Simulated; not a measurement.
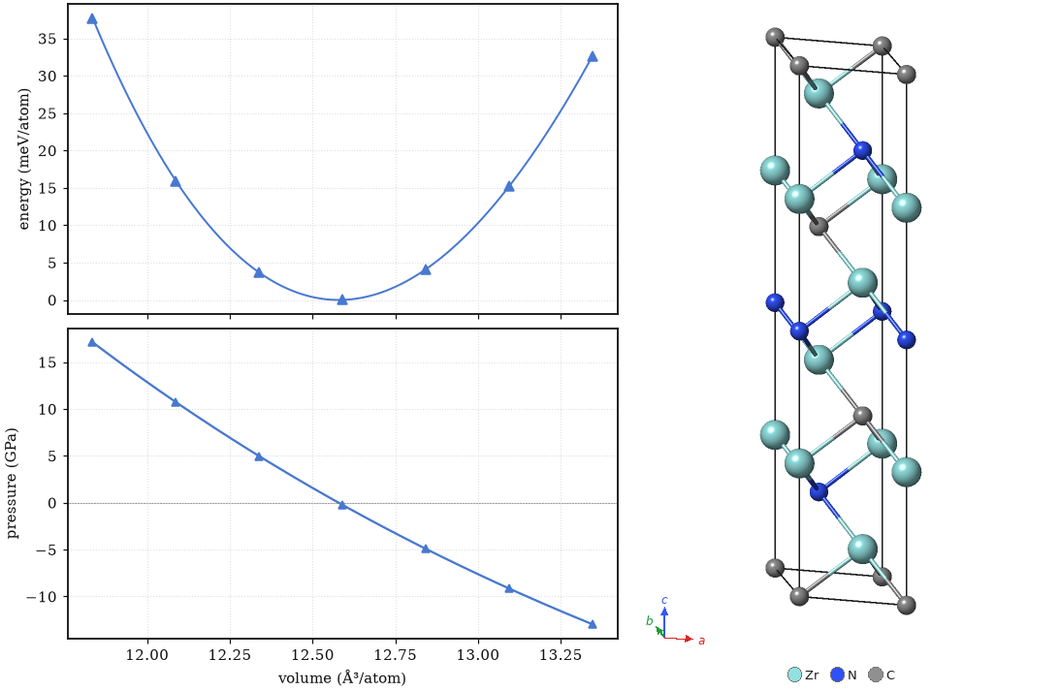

How it was computed, with an electronic-structure code: plane-wave DFT, no spin polarisation; energies at scaled volumes of the given cell, shape and fractions fixed, counted from the fit's minimum, third-order Birch-Murnaghan fit. Level: r2SCAN.

- k mesh: 9×9×9
- occupations: Fermi–Dirac
- smearing width: 0.05 eV
- potentials: built-in PAW
- wave cutoff: 500 eV
- density cutoff: 2000 eV

Cell as given: a = 5.699 Å, b = 5.699 Å, c = 5.699 Å, α = 33.56°, β = 33.56°, γ = 33.56°; 4 atoms.

**Figure.** Energy and pressure against volume for Zr₂CN, space group R-3m (No. 166). The conventional cell is drawn beside the plot.

A third-order Birch–Murnaghan fit gives V0 = 12.58 Å³/atom, B0 = 248 GPa and B′ = 4.1. The energy is 37.73 meV/atom at volume 11.84 Å³/atom and 32.65 meV/atom at 13.35 Å³/atom; the lowest computed point is at volume 12.59 Å³/atom (0.01 meV/atom). The pressure falls from 17.12 GPa at volume 11.84 Å³/atom to −12.96 GPa at 13.35 Å³/atom, and changes sign near 12.58 Å³/atom.

Limits of the calculation: the atomic fractions, and in a volume scan the shape, are frozen while scaling, which makes layered, chain and framework solids too stiff.

Cost: a run of the r2SCAN equation of state behind this (4 atoms in its input) needed 51 s (wall time) on 2 threads of Intel Xeon Platinum 8259CL (Skylake/Cascade Lake). The host was shared, so the time is rough. The program was a development build.
